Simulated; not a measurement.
The coordinates of a crystal:

```xyz
4
Lattice="2.8937 0.0000 0.0000 -1.4468 2.5060 0.0000 0.0000 0.0000 4.8930" Properties=species:S:1:pos:R:3 pbc="T T T"
Al    0.0000    0.0000    4.8894
Ga    1.4468    0.8353    2.4327
N     1.4468    0.8353    0.5471
N     0.0000    0.0000    3.0736
```

Q: What crystal do these data define?

A: Chemical formula AlGaN2. The atoms follow space group P3m1 (No. 156); the Bravais lattice is primitive hexagonal. Cell content 1 Al, 1 Ga, 2 N; Z = 1. The polyhedra are AlN4 tetrahedra and GaN4 tetrahedra; they share corners. The neighbours of Al are four N in a tetrahedral arrangement at 1.76 to 1.82 Å. Around each Ga lie four N in a tetrahedral arrangement at 1.79 to 1.89 Å. N takes two kinds of site: 1c with three Al and one Ga in a distorted tetrahedral arrangement (1.76 Å to Al, 1.89 Å to Ga); 1a with three Ga and one Al in a tetrahedral arrangement (1.79 Å to Ga, 1.82 Å to Al). The bonds build a three-dimensional framework.

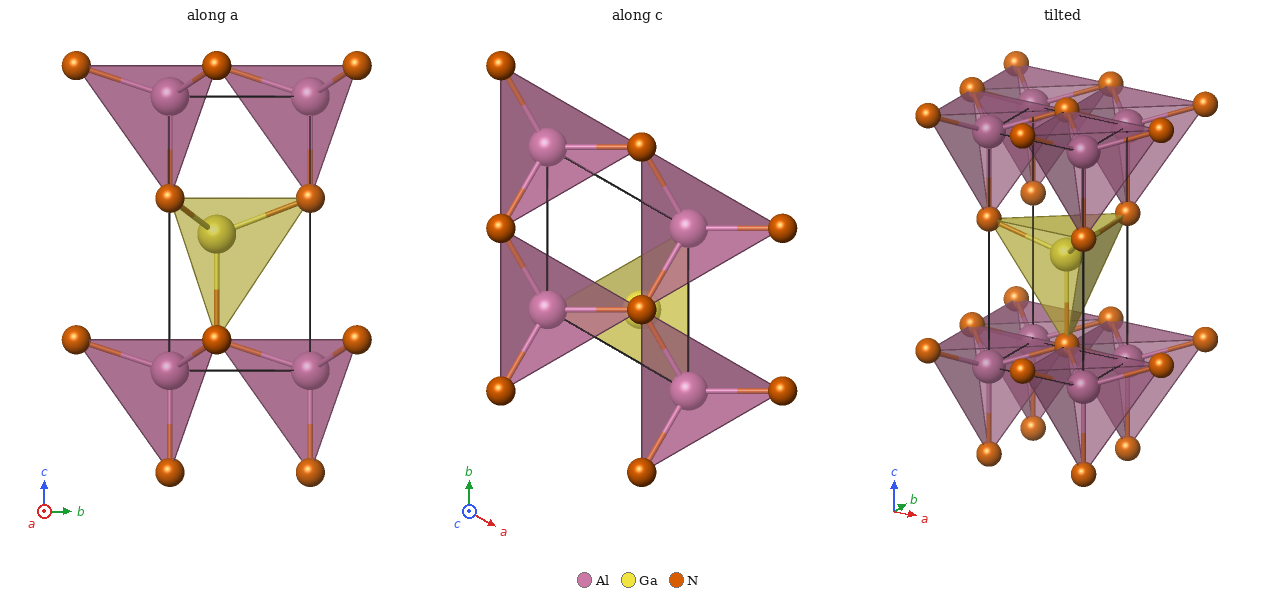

View along the a axis, along the c axis and slightly off an axis, drawn as a polyhedral model. One conventional unit cell is framed, with atoms on its boundary repeated. A few atoms beyond the faces are included.

The initial geometry was a structure listed in the Materials Project. The cell was then strained or its atoms displaced on purpose. It was the input of a calculation with the program.

At this level of theory the run's own cell isn't at rest (compressed, at 65 GPa and force components up to 1.3 eV/Å), so its distances can differ from those at equilibrium, the more so the softer the solid.

The r2SCAN single point behind this (4 atoms in its input) took 14 s (wall time) on one thread of Intel Xeon at 2.7 GHz, with a peak memory of 0.5 GiB. The command was `dft run input.yaml --threads 1 --pin off --max-ram 2560MiB --backend cpu --events-out ev --progress --plain --runs-dir out`. The host was shared with other jobs. The program was a development build.
